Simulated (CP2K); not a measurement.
# FeO: 6 runs along one coordinate

System: FeO (Fm-3m, 2 atoms in the cell).
Method: Kohn-Sham DFT of a periodic cell, PBE, GTH-PBE with UZH-TZVP basis, spin-polarised (CP2K 2026.2).

The 6 runs differ only in the geometry, by an even scaling of the cell at fixed fractional positions. The structure derives from an entry of the Crystallography Open Database.

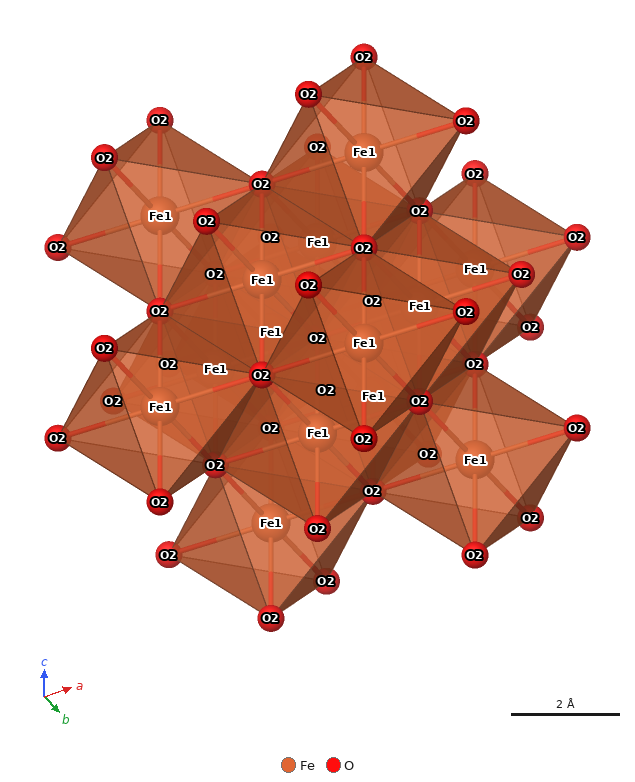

Figure 1. The structure of run 4 (polyhedral view of the cell 4 times as large as that of the calculation, set on its symmetry axes, seen at an oblique angle; polyhedra are completed across the faces of the cell; atoms are numbered from 1 in the order of the input). An atom can appear more than once, as a periodic image.

**Input of run 4**
```
&GLOBAL
  PROJECT feo_eos
  RUN_TYPE ENERGY_FORCE
  PRINT_LEVEL LOW
&END GLOBAL
&FORCE_EVAL
  METHOD QS
  STRESS_TENSOR ANALYTICAL
  &DFT
    BASIS_SET_FILE_NAME BASIS_MOLOPT_UZH
    POTENTIAL_FILE_NAME POTENTIAL_UZH
    UKS T
    MULTIPLICITY 5
    WFN_RESTART_FILE_NAME previous-RESTART.kp
    &MGRID
      CUTOFF 600
      REL_CUTOFF 60
      NGRIDS 4
    &END MGRID
    &QS
      METHOD GPW
      EPS_DEFAULT 1.0E-10
    &END QS
    &KPOINTS
      SCHEME MONKHORST-PACK 11 11 11
      GAMMA_CENTERED T
      SYMMETRY T
      SYMMETRY_BACKEND SPGLIB
    &END KPOINTS
    &SCF
      SCF_GUESS RESTART
      EPS_SCF 1.0E-6
      MAX_SCF 150
      ADDED_MOS 13 17
      CHOLESKY OFF
      EPS_EIGVAL 1.0E-7
      &DIAGONALIZATION ON
        ALGORITHM STANDARD
      &END DIAGONALIZATION
      &MIXING ON
        METHOD PULAY_MIXING
        ALPHA 0.4
        BETA 1.5
        NBUFFER 6
      &END MIXING
      &SMEAR ON
        METHOD FERMI_DIRAC
        ELECTRONIC_TEMPERATURE [K] 580.226
      &END SMEAR
    &END SCF
    &XC
      &XC_FUNCTIONAL PBE
      &END XC_FUNCTIONAL
    &END XC
    &PRINT
      &KPOINTS ON
      &END KPOINTS
      &MULLIKEN ON
      &END MULLIKEN
      &MO ON
        ENERGIES T
        OCCUPATION_NUMBERS T
        &EACH
          QS_SCF 0
        &END EACH
        ADD_LAST NUMERIC
      &END MO
    &END PRINT
  &END DFT
  &SUBSYS
    &CELL
      A 3.0683832285 0.0000000000 0.0000000000
      B 1.5341916143 2.6572978245 0.0000000000
      C 1.5341916143 0.8857659415 2.5053244151
      PERIODIC XYZ
    &END CELL
    &COORD
      SCALED
      Fe  0.0000000000 0.0000000000 0.0000000000
      O   0.5000000000 0.5000000000 0.5000000000
    &END COORD
    &KIND Fe
      BASIS_SET TZVP-MOLOPT-PBE-GTH-q16
      POTENTIAL GTH-PBE-q16
      MAGNETIZATION 3.0
    &END KIND
    &KIND O
      BASIS_SET TZVP-MOLOPT-PBE-GTH-q6
      POTENTIAL GTH-PBE-q6
    &END KIND
    &PRINT
      &ATOMIC_COORDINATES ON
      &END ATOMIC_COORDINATES
      &CELL ON
      &END CELL
    &END PRINT
  &END SUBSYS
  &PRINT
    &FORCES ON
    &END FORCES
    &STRESS_TENSOR ON
    &END STRESS_TENSOR
  &END PRINT
&END FORCE_EVAL
```

Command:
```bash
OMP_NUM_THREADS=2 cp2k.psmp -i feo_eos.inp -o feo_eos.out
```

Run 5 differs from it as follows:
```diff
-      A 3.0683832285 0.0000000000 0.0000000000
-      B 1.5341916143 2.6572978245 0.0000000000
-      C 1.5341916143 0.8857659415 2.5053244151
+      A 3.0883083532 0.0000000000 0.0000000000
+      B 1.5441541767 2.6745534887 0.0000000000
+      C 1.5441541767 0.8915178296 2.5215932113
```

**Results, with one run withheld**

| run | volume per atom (Å³) | free energy per atom, from the lowest run given (meV) | pressure (GPa) |
| --- | --- | --- | --- |
| 1 | 9.413 | 23.01 | 13.63 |
| 2 | 9.613 | 9.11 | 8.70 |
| 3 | 9.813 | 1.04 | 4.30 |
| 4 | 10.214 | 0.00 | −3.20 |
| 5 | 10.414 | ? | ? |
| 6 | 10.614 | 15.80 | −9.22 |

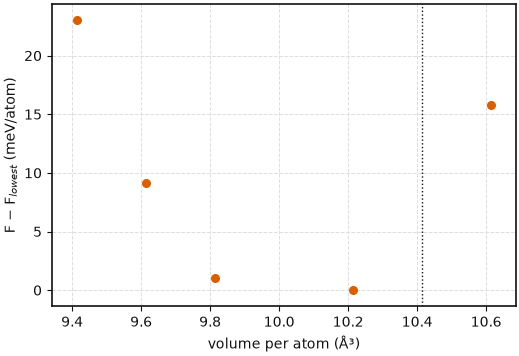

Figure 2. Free energy per atom of the runs given; the dotted line marks run 5.

Estimate the energy of run 5 from the others.

A cubic polynomial in V^(−2/3) (the Birch–Murnaghan form), fitted to the 5 runs given, misses them by under 0.01 meV per atom. With x = V^(−2/3) − 0.21663 Å⁻², it reads F = −1.0811 + 933.91 x + 2.8449e+05 x² + 3.0781e+05 x³ (meV per atom). At run 5 it gives 6.02 meV per atom, and the run itself gives 6.02. The slope of the fit gives a pressure −dF/dV of −6.38 GPa there, and the run prints −6.37 GPa. The fit has its minimum at 10.032 Å³ per atom, where V d²F/dV² gives 186 GPa: the bulk modulus at this level, since symmetry fixes the shape and the positions.

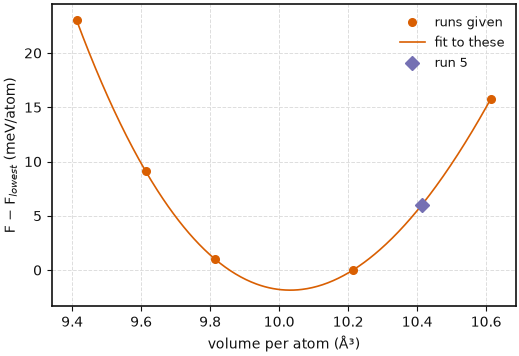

Figure 3. The fit and the withheld run.

**Some lines of the output (run 5)**
```
[...]
 CELL| Volume [angstrom^3]:                                            20.827971
 CELL_REF| Volume [angstrom^3]:                                        20.827971
                        Smear method:                                FERMI_DIRAC
  Step     Update method      Time    Convergence         Total energy    Change
  Fermi energy:                                                 0.40012782844166
  Total energy:                                              -139.62492904853153
  Total energy (extrapolated to T->0):                       -139.62470363777339
 MO| E(Fermi):            0.400128 a.u.         10.888032 eV
 MO| Band gap:            0.274981 a.u.          7.482619 eV
 MO| Band gap:            0.286963 a.u.          7.808647 eV
 MO| Band gap:            0.287416 a.u.          7.820987 eV
 MO| Band gap:            0.098970 a.u.          2.693116 eV
 MO| Band gap:            0.295102 a.u.          8.030129 eV
```

Cost: 6 timed runs behind this (PBE single point; inputs of 2 atoms) needed 67 to 88 s of wall time each (median 77 s), on 2 threads of AMD EPYC 9R45 (Zen 5). The hosts were shared with other jobs.
